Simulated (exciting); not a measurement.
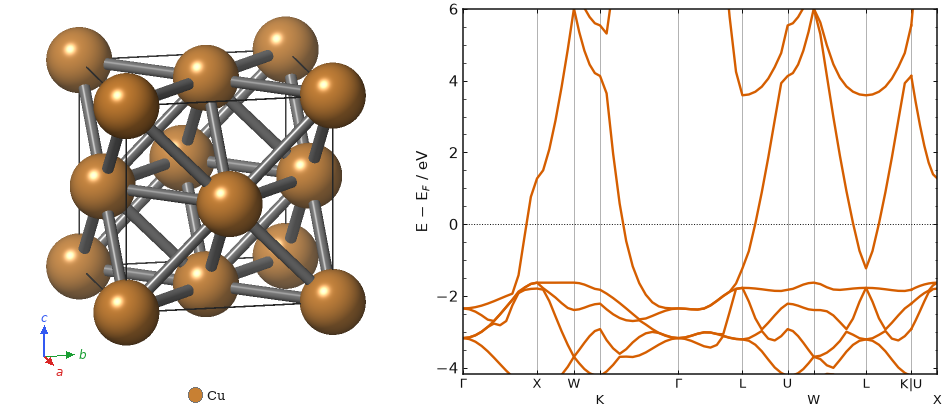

Band structure, beside the structure. Energies are counted from the Fermi level.

The exciting input:

```xml
<input>
  <title>Cu</title>
  <structure speciespath="./" tshift="false">
    <crystal scale="1">
      <basevect>0.000000000000 3.415679970261 3.415679970261</basevect>
      <basevect>3.415679970261 0.000000000000 3.415679970261</basevect>
      <basevect>3.415679970261 3.415679970261 0.000000000000</basevect>
    </crystal>
    <species speciesfile="Cu.xml" rmt="2">
      <atom coord="0.000000000000 0.000000000000 0.000000000000"/>
    </species>
  </structure>
  <groundstate do="fromscratch" ngridk="13 13 13" rgkmax="9" gmaxvr="14" lmaxapw="10" lmaxmat="10" lmaxvr="8" stype="Fermi Dirac" swidth="0.00183747" nempty="12" ValenceRelativity="iora*" epsengy="1e-05" epspot="1e-05" maxscl="60" outputlevel="normal">
    <libxc exchange="XC_GGA_X_RPBE" correlation="XC_GGA_C_PBE"/>
  </groundstate>
  <properties>
    <bandstructure>
      <plot1d>
        <path steps="80">
          <point coord="0 0 0" label="G"/>
          <point coord="0.5 0 0.5" label="X"/>
          <point coord="0.5 0.25 0.75" label="W"/>
          <point coord="0.375 0.375 0.75" label="K"/>
          <point coord="0 0 0" label="G"/>
          <point coord="0.5 0.5 0.5" label="L"/>
          <point coord="0.625 0.25 0.625" label="U"/>
          <point coord="0.5 0.25 0.75" label="W"/>
          <point coord="0.5 0.5 0.5" label="L"/>
          <point coord="0.375 0.375 0.75" label="K" breakafter="true"/>
          <point coord="0.625 0.25 0.625" label="U"/>
          <point coord="0.5 0 0.5" label="X"/>
        </path>
      </plot1d>
    </bandstructure>
    <dos nwdos="300" winddos="-0.6 0.5" inttype="tetra" ngrdos="100" nsmdos="2"/>
  </properties>
</input>
```

System: fcc Cu, space group Fm-3m, 1 atom in the primitive cell.

exciting; RPBE, all-electron LAPW+lo, shipped species files, valence relativity iora*, no spin polarisation, no spin-orbit coupling, 13×13×13 k mesh, Fermi-Dirac smearing of 0.05 eV.

Question: Does this material conduct, going by its bands?

Answer: A metal: 1 band crosses the Fermi level along this path.

Question: Which levels at L lie nearest to the Fermi level?

Answer: At L the nearest levels lie 1.23 eV below and 3.59 eV above the Fermi level.

Bands are joined in order of energy, so crossings between the computed points show as kinks or gaps.

Run time: the RPBE band structure behind this took 30 s (wall time) on one thread of Arm Neoverse V2. Launch command: `OMP_NUM_THREADS=1 exciting_smp`. The host was shared with other jobs, which can slow a run.
